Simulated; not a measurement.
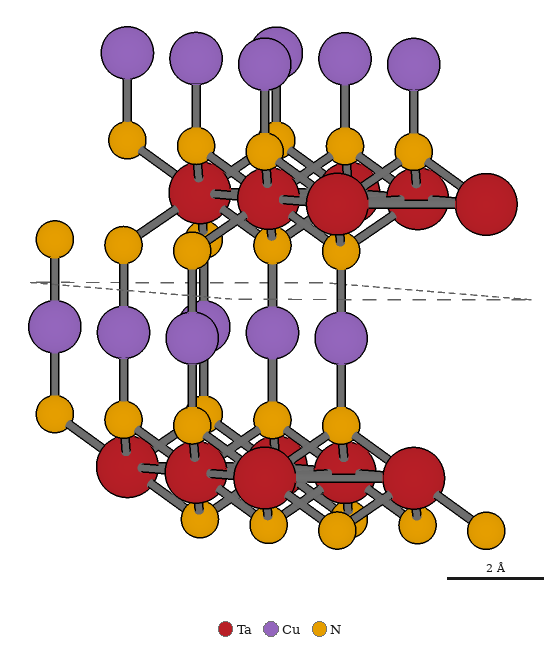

A scan of crystalline TaCuN$_{2}$ (R-3m): the crystal is pulled apart rigidly along the normal of the (0 0 1) plane of the conventional cell, at a cut between a plane of Cu below and one of N above, 1.83 Å apart. One cut stands in each cell, which starts 17.3 Å high; nothing is relaxed, and the dashed outline marks the cut. The picture shows the perfect crystal around the cut (dashed). The picture is a ball-and-stick view of the layers on both sides of the cut, seen from the side, nearly along the cut plane.

Computed with DFT PBEsol, scalar-relativistic, plane waves, PAW. Settings: plane-wave cutoff 420 eV; k-point mesh 12 × 12 × 2; occupations gaussian; smearing width 0.03 eV; no spin polarisation. Energies (free energies at the smearing named) are counted from the relaxed crystal.

```xyz
12
Lattice="-1.5608 -2.7033 0.0000 1.5608 -2.7033 0.0000 0.0000 0.0000 17.3425" Properties=species:S:1:pos:R:3 pbc="T T T"
Ta    0.0000   -5.4067    8.6713
Ta    0.0000   -1.8022   14.4521
Ta    0.0000   -3.6044    2.8904
Cu    0.0000   -3.6044   11.5617
Cu    0.0000   -5.4067    0.0000
Cu    0.0000   -1.8022    5.7808
N     0.0000   -5.4067    1.8308
N     0.0000   -1.8022    7.6117
N     0.0000   -3.6044   13.3925
N     0.0000   -5.4067   15.5117
N     0.0000   -1.8022    3.9500
N     0.0000   -3.6044    9.7309
```

**Predict the energy profile (the opening: −0.30, −0.15, 0.00, 0.25, 0.50, 0.75, 1.00, 1.50, 2.00, 3.00, 4.50, 6.00 Å).**

| opening (Å) | ΔE per area (J/m²) |
| --- | --- |
| −0.30 | 2.171 |
| −0.15 | 0.398 |
| 0.00 | 0.000 |
| 0.25 | 0.536 |
| 0.50 | 1.464 |
| 0.75 | 2.345 |
| 1.00 | 3.058 |
| 1.50 | 3.933 |
| 2.00 | 4.323 |
| 3.00 | 4.558 |
| 4.50 | 4.628 |
| 6.00 | 4.654 |

At the widest opening, 6.00 Å, the energy has risen by 4.654 J/m², where the curve has levelled off: this is the ideal work of separation, the sum of the two unrelaxed surface energies of a slab 17.3 Å thick. The steepest rise lies between 0.25 Å and 0.50 Å, with a mean traction of about 37 GPa. Pressing the cut together by 0.30 Å costs 2.171 J/m². The band gap on the mesh, 0.37 eV in the reference, closes at 1.00 Å, 1.50 Å, 2.00 Å, 3.00 Å, 4.50 Å, 6.00 Å.

As a plot:

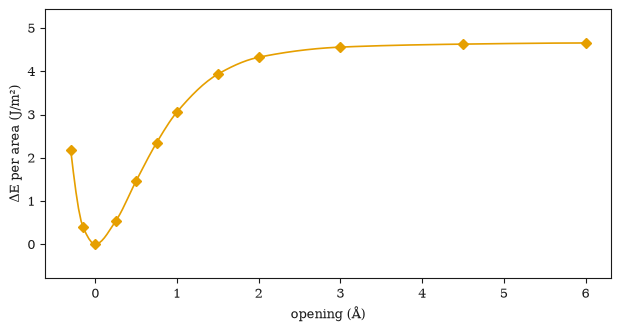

Run times: 12 of the runs behind this (PBEsol single point; inputs of 12 atoms) took 18 to 58 s of wall time each (median 34 s), on 2 threads of Arm Neoverse V1. Launch command: `dft run input.yaml --threads 2 --pin off --max-ram 5120MiB --backend cpu --events-out ev --progress --plain --runs-dir out`. The hosts were shared, so the times are rough. The program was a development build.
